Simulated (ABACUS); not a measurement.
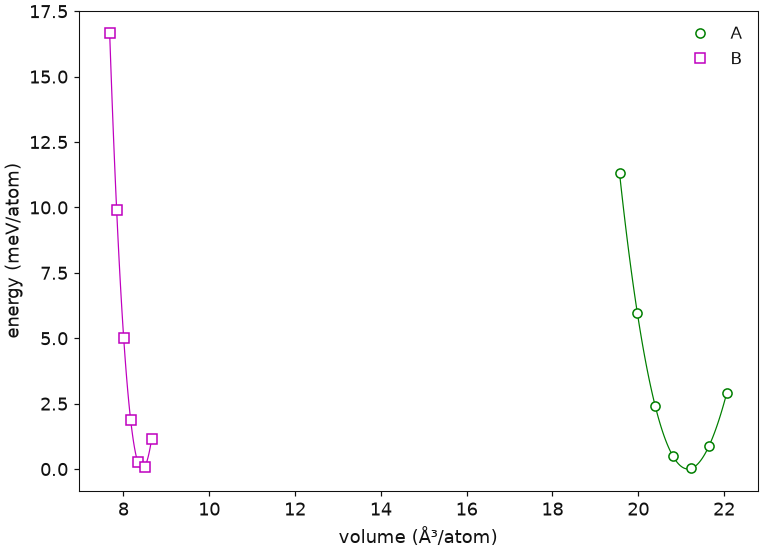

The figure compares two calculations of the energy against volume, each curve from its own zero. The first is for LiBr, space group Fm-3m (No. 225).

The cell holds 2 atoms.

Computed with ABACUS 3.10.1: DFT in plane waves or numerical atomic orbitals with pseudopotentials, no spin polarisation; energies at scaled volumes of the given cell, shape and fractions fixed, counted from the fit's minimum, third-order Birch-Murnaghan fit. Level: PBE.

| setting | value |
| --- | --- |
| k mesh | 8×8×8 |
| occupations | Fermi–Dirac |
| smearing width | 0.05 eV |
| potentials | PseudoDojo NC SR 0.4.1 PBE standard |
| wave cutoff | 1361 eV |
| density cutoff | 5442 eV |
| program settings | basis DZP |

In the second, Br is replaced by F on all its sites, which gives LiF in the same structure.

Which of A and B is the second calculation, and what did the change do?

B. The equilibrium volume falls from 21.16 to 8.44 Å³/atom (−60 %) and the bulk modulus rises from 26.1 to 66.6 GPa (+155 %).

For both, limits of the calculation: home made orbitals.

V0 and the bulk modulus come from third-order Birch–Murnaghan fits.

Time and hardware: 16 timed runs behind this (PBE equation of state; inputs of 2 atoms) took 2.2 to 24 s of wall time each (median 3.2 s), on 4 MPI ranks of AMD EPYC 7B13 (Zen 3) or Intel Xeon Platinum 8488C (Sapphire Rapids). Launch command: `OMP_NUM_THREADS=1 mpirun -np 4 abacus > log`. The hosts were shared with other jobs.
